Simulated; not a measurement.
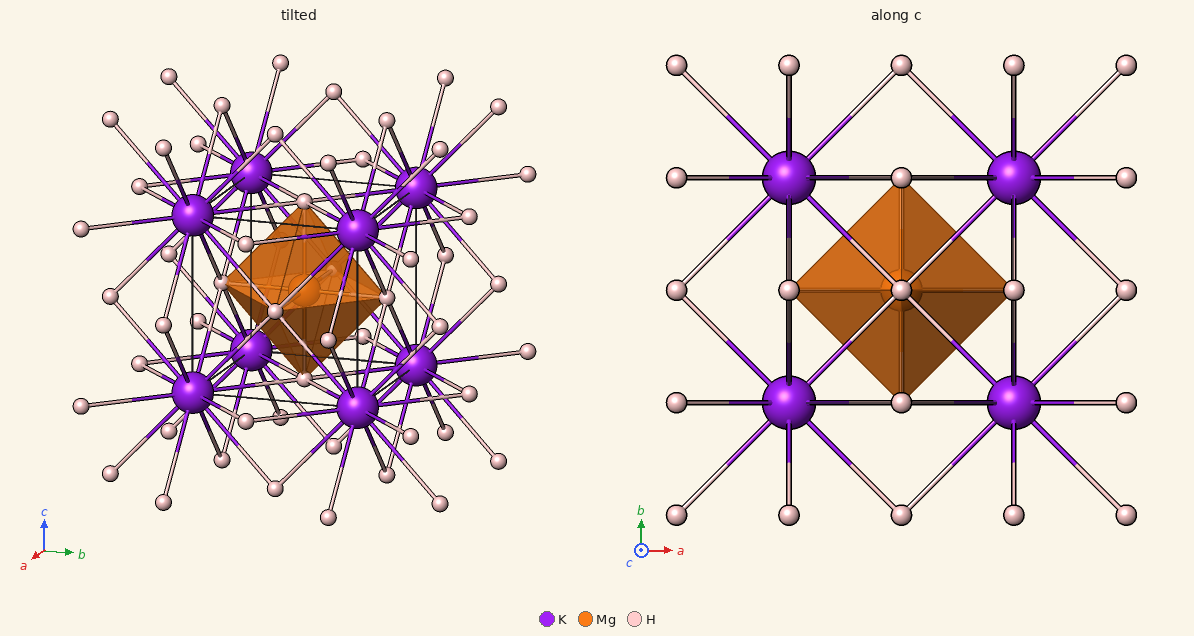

Polyhedral representation of a periodic structure, projected slightly off an axis and along the c axis. The wireframe shows the conventional unit cell. Some neighbours outside the box are added.

KMgH3, space group P4/mmm (No. 123), a = 3.992 Å, b = 3.992 Å, c = 4.186 Å, α = 90.00°, β = 90.00°, γ = 90.00°. The structure was taken from a structure based on an entry of the Crystallography Open Database. The cell was then strained or its atoms displaced on purpose. It was run through an electronic-structure code as a DFT input.

This one geometry was computed with an electronic-structure code (DFT, plane waves, PAW) at three levels of theory: r2SCAN, HSE06 and PBE. It was relaxed with r2SCAN and then strained.

How does the band gap change with the level of theory?

Answer. PBE: a gap of 2.37 eV, indirect; r2SCAN: a gap of 3.02 eV, indirect; HSE06: a gap of 3.38 eV, indirect.

Collect the results in a table.

Answer.
| level | cutoff (eV) | k-mesh of the run's cell | gap (eV) | pressure (GPa) |
| --- | --- | --- | --- | --- |
| r2SCAN | 500 | 6×6×6 | 3.02 | -1.6 |
| HSE06 | 420 | 4×4×4 | 3.38 | -1.3 |
| PBE | 420 | 6×6×6 | 2.37 | -0.7 |

Gaps are taken on the k-mesh, the band path or extra points of each run.

Wall times with 5 atoms in the input: PBE single point, 0.83 s; r2SCAN single point, 2 s; HSE06 single point, 11 s. They ran on 4 threads of Arm Neoverse V2. Launch command: `dft run input.yaml --threads 4 --pin off --max-ram 4608MiB --backend cpu --events-out ev --progress --plain --runs-dir out`. This isn't a like-for-like benchmark. The hosts were shared, so the times are rough. The program was a development build.
